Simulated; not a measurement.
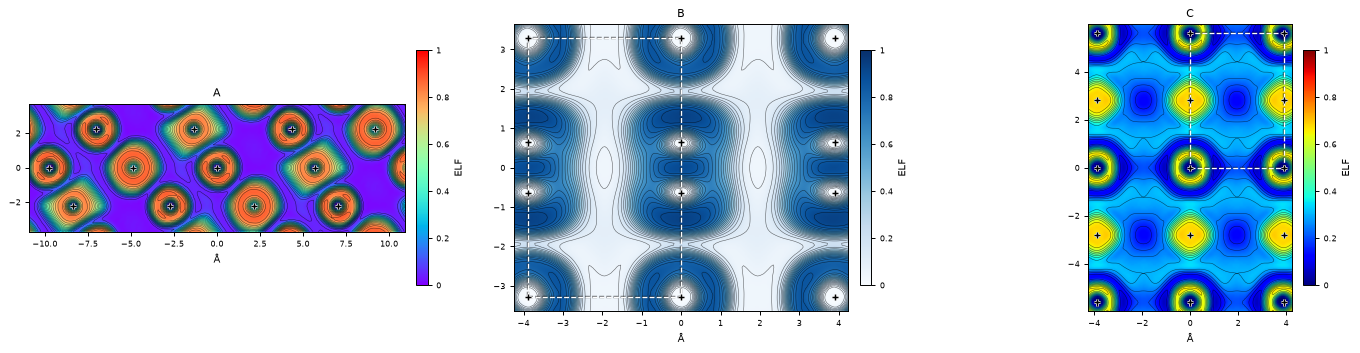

The ELF of 3 systems, each on a plane through atoms (crosses mark nuclei in the plane).

The calculation used DFT, PBEsol, PAW with the program's default frozen-core files, scalar-relativistic.

System 1: LaC2, the (010) plane of the conventional cell. Space group I4/mmm; changed on purpose from its base cell (equal xx and yy strain of -1 %, PAW files); not relaxed (largest force 1.3 eV/Å); computed without spin polarisation.

```xyz
6
Lattice="3.8947 0.0000 0.0000 0.0000 3.8947 0.0000 0.0000 0.0000 6.5720" Properties=species:S:1:pos:R:3 pbc="T T T"
La    0.0000    0.0000    0.0000
La    1.9473    1.9473    3.2860
C     0.0000    0.0000    2.6485
C     1.9473    1.9473    5.9345
C     0.0000    0.0000    3.9235
C     1.9473    1.9473    0.6375
```

System 2: Sr2NCl, the (110) plane of the conventional cell. Space group R-3m; changed on purpose from its base cell (zz strain of +1 %, PAW files).

```xyz
12
Lattice="3.8886 0.0000 0.0000 -1.9443 3.3676 0.0000 0.0000 0.0000 21.1067" Properties=species:S:1:pos:R:3 pbc="T T T"
Sr    0.0000    0.0000    4.8714
Sr    1.9443    1.1225   11.9069
Sr    0.0000    2.2451   18.9426
Sr    1.9443    1.1225    2.1641
Sr    0.0000    2.2451    9.1998
Sr    0.0000    0.0000   16.2353
N     0.0000    2.2451    3.5178
N     0.0000    0.0000   10.5533
N     1.9443    1.1225   17.5888
Cl    0.0000    0.0000    0.0000
Cl    1.9443    1.1225    7.0355
Cl    0.0000    2.2451   14.0712
```

System 3: TiPt3, the (11̄0) plane of the conventional cell. Space group P4/mmm; changed on purpose from its base cell (equal xx and yy strain of +2 %, PAW files); computed pressure about −9 GPa in this cell; computed without spin polarisation.

```
Ti Pt
1.0
     3.97494    0.00000    0.00000
     0.00000    3.97494    0.00000
     0.00000    0.00000    3.89700
Ti Pt
1 3
Direct
  0.00000 0.00000 0.00000
  0.00000 0.50000 0.50000
  0.50000 0.00000 0.50000
  0.50000 0.50000 0.00000
```

Which map belongs to which system?

Answer. Panel A is system 2, Sr2NCl: the plane holds Sr, N and Cl. Sr–N (2.62 Å): the ELF peaks at about 0.80 in the valence shell of N, 0.7 Å from its nucleus, and drops to about 0.10 between the two atoms; a closed-shell, largely ionic contact. Panel B is system 1, LaC2: the plane holds La and C. C–C (1.27 Å): the ELF peaks at about 0.90 between the atoms. Panel C is system 3, TiPt3: the plane holds Ti and Pt. Ti–Pt (2.81 Å): the ELF is about 0.30 at the midpoint.

Timing: 3 timed runs behind this (inputs of 3 to 4 atoms) needed 6.5 to 12 s of wall time each, on one thread of various Arm Neoverse and Intel Xeon processors. Launch command: `dft run input.yaml --threads 1 --pin off --max-ram 4096MiB --backend cpu --events-out ev --progress --plain --runs-dir out`. The hosts were shared, so the times are rough. The program was a development build.
